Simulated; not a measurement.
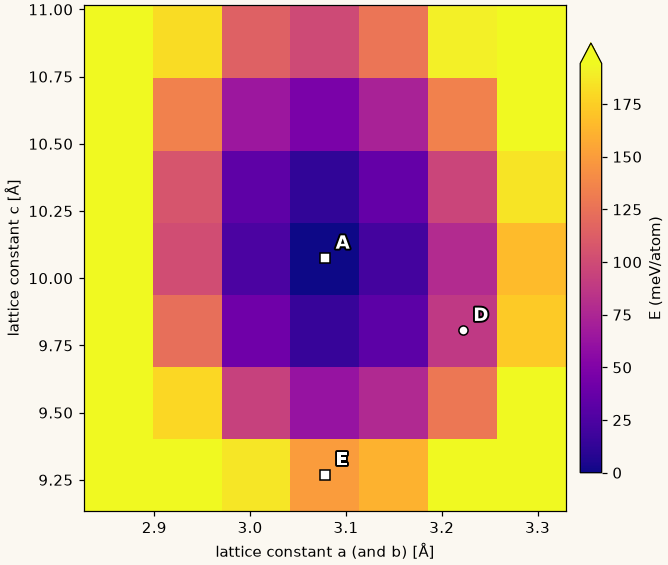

SiC (P6_3mc, No. 186; 8 atoms in the cell). The energy is mapped over the lattice constants a and c of the conventional cell. The first coordinate is: lattice constant a (and b); the second: lattice constant c. Nothing is relaxed (fractional coordinates fixed). The grid has 7 × 7 points. Energies: meV/atom, counted from the lowest grid point. Method: DFT PBEsol, scalar-relativistic, plane waves, PAW. Settings: cutoff 520 eV, k-mesh 12×12×4 in the order of the run's cell vectors, gaussian smearing 0.05 eV, no spin polarisation.

In the figure: one coloured cell a grid point, one colour for all values above the top of the scale, lettered points.

> What kind of point is each of A, D: minimum, saddle, maximum or slope?

A: minimum; D: on a slope. (In these two coordinates alone; a stationary point may lie a little off the grid point.)

> Rank the lettered points by energy, lowest first.

A (0 meV/atom), D (87 meV/atom), E (150 meV/atom).

PAW datasets: the set soft_1.

Cost: the run behind this (8 atoms in its input) took 12 min on 2 threads of Arm Neoverse N1. Launch command: `dft run input.yaml --threads 2 --pin off --max-ram 4096MiB --backend cpu --events-out ev --progress --plain --runs-dir out`. The host was shared, so the time is rough. The program was a development build.
